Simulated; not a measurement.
CdO. A set of calculations on one system.

Space group P6_3mc; the calculation finds a residual pressure of about 3 GPa at this fixed cell. The cell comes from a database of computed structures, not from a measurement.

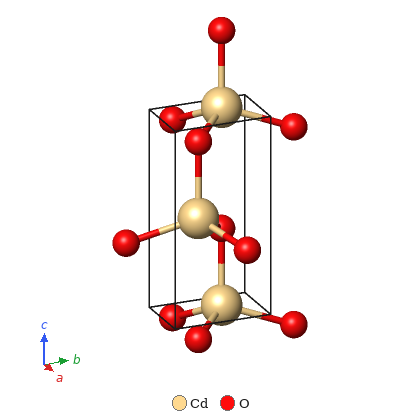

The conventional cell.

The calculation's input:

```
crystal:
  lattice:
    - [3.6438946123, 0.0, 0.0]
    - [-1.8219473062, 3.155705303, 0.0]
    - [0.0, 0.0, 5.72849411]
  atoms:
    - { symbol: Cd, position: [0.66666667, 0.33333333, 0.49866152] }
    - { symbol: Cd, position: [0.33333333, 0.66666667, 0.99866152] }
    - { symbol: O, position: [0.66666667, 0.33333333, 0.88623848] }
    - { symbol: O, position: [0.33333333, 0.66666667, 0.38623848] }
basis:
  ecutwfc: 420
  fft_grid_basis: typed
kpoints:
  mp_grid: { grid: [9, 9, 6] }
hamiltonian:
  xc: pbe
scf:
  occupations: { method: gaussian, width: 0.05 }
output:
  forces: true
  stress: true
  eigenvalues: true
  bader: true
  write_density: true
  volumetric_format: npy
  elf: true
```

Run with:

```sh
dft run input.yaml --threads 1 --pin off --max-ram 2560MiB --backend cpu --events-out ev --progress --plain --runs-dir out
```

The picture shows the conventional cell (a = 3.64 Å, b = 3.64 Å, c = 5.73 Å, α = 90.00°, β = 90.00°, γ = 120.00°).

Level of theory: DFT PBE, scalar-relativistic, plane waves, PAW.

Core electrons are frozen (PAW), so the maps are meaningful between the atoms, not at the nuclei.

### 1. Bonding charge

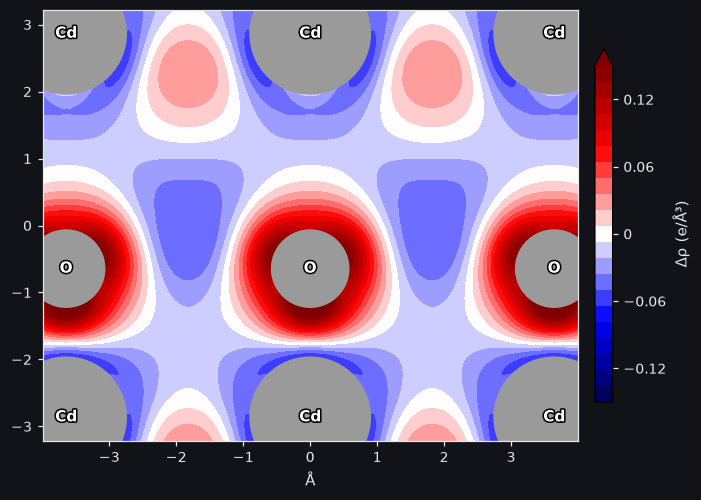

Density of the crystal less the sum of free-atom densities: a map on the (010) plane of the conventional cell, with grey discs over the atomic cores. Cores are masked to 0.9 Å (Cd) and 0.6 Å (O).

Q: Read the map: where is density gained and where lost?

A: Cd–O (2.20 Å): Δρ is about zero at the midpoint (close to a masked core, so read it with care).
- Cd–Cd (3.55 Å): Δρ is about zero at the midpoint.
- Over the whole cell, outside the masked cores, the largest gain lies at the edge of the masked core of O, and the largest loss lies at the edge of the masked core of Cd.
- The rearranged charge, half the integral of |Δρ|, is about 0.27 e an atom.
- Bader charges: Cd +1.14 and O −1.14 e.

### 2. One group of states

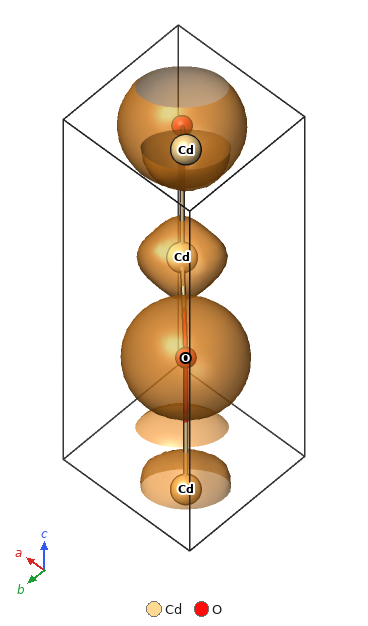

Density of the Kohn–Sham states from −2.6 to −1.3 eV about the Fermi level (the middle third of the occupied valence band), scaled to one electron a cell: orange surface at 0.02 1/Å³, in the conventional cell seen at an oblique angle.

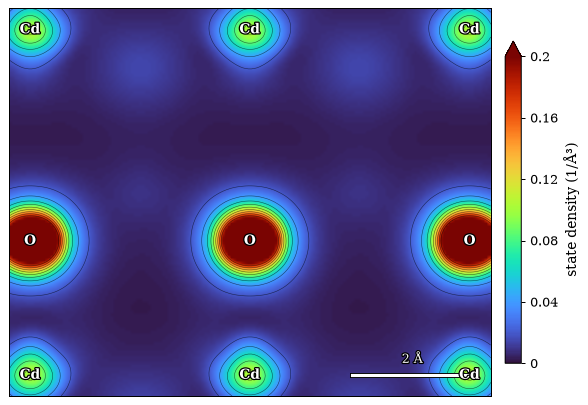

Also shown: a map on the (010) plane of the conventional cell.

Q: Describe these states.

A: Projected on a minimal set of atomic orbitals (Löwdin), they are O 2p (80 %) and Cd 4d (10 %).
In space (atomic cells sized by Bader volumes) the density divides as O about 70 % and Cd about 30 %.

### 3. Change of volume

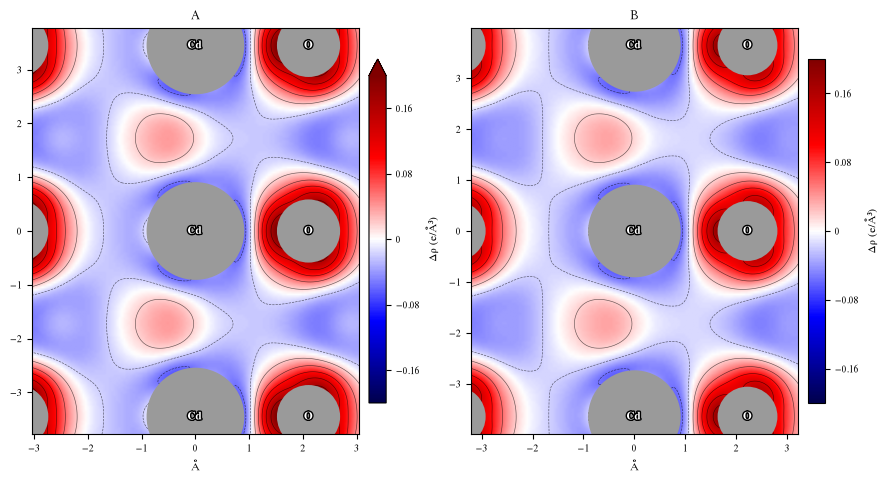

CdO: deformation density on the (11̄0) plane of the conventional cell at two volumes, with the same fractional coordinates and one colour scale. Grey discs cover the cores.

Q: How do the two volumes compare, and how does the bonding charge respond?

A: B is the larger cell: A has 85 % of the volume of B.
- The pressure is 3 GPa in B and 27 GPa in A.
- Bader charges in B: Cd +1.14 and O −1.14 e; in A: Cd +1.15 and O −1.15 e.
- The rearranged charge is 0.27 e an atom in B and 0.26 e in A.

### 4. Moving an atom

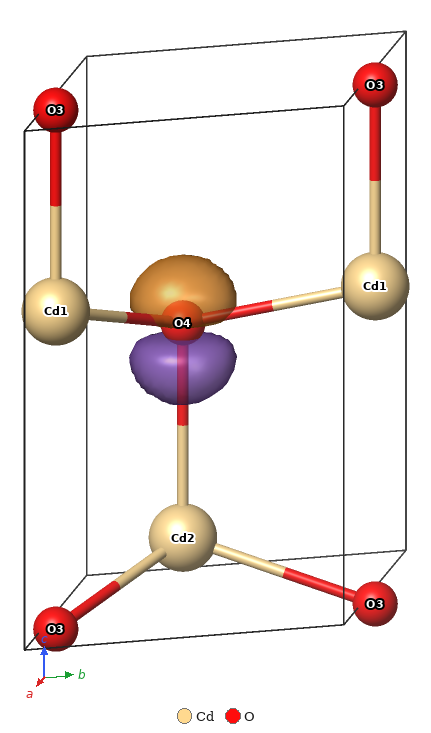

CdO: one atom of the 4-atom cell (and its periodic copies) was moved a little. Density after less density before, orange at +0.5 and purple at −0.5 e/Å³, seen slightly off an axis; cell a = 3.64 Å, b = 3.64 Å, c = 5.73 Å, α = 90.00°, β = 90.00°, γ = 120.00°. The lobes lie largely inside the PAW sphere, where the density is a smoothed one.

Q: Which atom moved, and which way?

A: O4 moved towards the orange lobe, upwards in the picture. In the run the shift was 0.15 Å along [0 0 1] in the axes of the cell drawn.

Q: How much does the computed force on the atom change?

A: The force on it changes by 0.83 eV/Å along the move, against it: a stiffness of about 5.5 eV/Å² for this sublattice shift.

### 5. Putting it together

Charge passes from Cd (Pauling electronegativity 1.69) to O (3.44), the direction that the scale predicts; the Bader charges fall short of whole formal charges, as they usually do. The two pressures give a mean stiffness −ΔP/Δln V of about 151 GPa over this range, with the atoms held at their fractional positions.

Cost: 4 timed runs behind this (inputs of 4 atoms) took 5.7 to 39 s of wall time each, on one thread of Intel Xeon 6975P-C (Granite Rapids). The hosts were shared, so the times are rough. The program was a development build.
